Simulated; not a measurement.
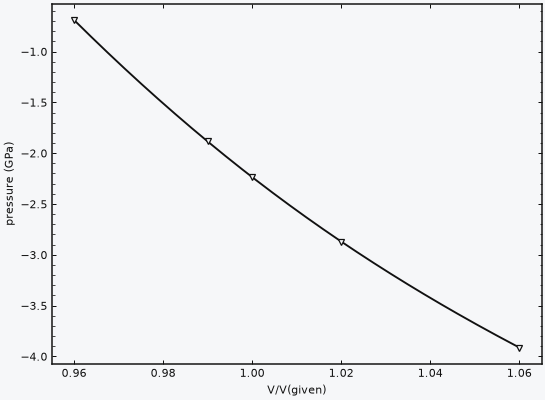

The plot gives the computed pressure against V/V(given) for TlF, space group I4/mmm (No. 139).

Structure:
```
CELL_PARAMETERS angstrom
-1.88550 1.88550 3.05750
1.88550 -1.88550 3.05750
1.88550 1.88550 -3.05750
ATOMIC_POSITIONS crystal
Tl 0.00000 0.00000 0.00000
F 0.50000 0.50000 0.00000
```

How it was computed, with an electronic-structure code: periodic Kohn-Sham DFT of a crystal at fixed atoms, scaled to the stated factor times the given cell; pressure positive in compression. Level: LDA, no spin-orbit coupling.

```tsv
setting	value
method	frozen-core PAW
relativity	scalar
k mesh	10×10×10
occupations	Fermi–Dirac
smearing width	0.02 eV
wave cutoff	420 eV
PAW set	soft_2
```

V(given) is 21.74 Å³/atom.

From this curve and the settings, what does the calculation give for the largest field gradient Vzz at the same points?

The largest field gradient Vzz falls from 15.863 1e21 V/m² at V/V(given) 0.96 to 14.015 1e21 V/m² at 1.06.

```csv
V/V(given),largest field gradient Vzz (1e21 V/m²)
0.96,15.863
0.99,15.259
1.00,15.067
1.02,14.699
1.06,14.015
```

Caveats: PAW files made with PBE; field gradient without spin-orbit coupling on heavy atoms; no spin-orbit coupling on heavy atoms; the volumes run don't bracket the minimum of the energy, so any equilibrium value is extrapolated; the atomic fractions, and in a volume scan the shape, are frozen while scaling, which makes layered, chain and framework solids too stiff.

Cost: 5 timed runs behind this (inputs of 2 atoms) needed 2.4 to 16 s of wall time each (median 3.2 s), on one thread of Arm Neoverse V2 or Intel Xeon 6975P-C (Granite Rapids). Launch command: `dft run input.yaml --threads 1 --pin off --max-ram 3072MiB --backend cpu --events-out ev --progress --plain --runs-dir out`. The hosts were shared with other jobs. The program was a development build.
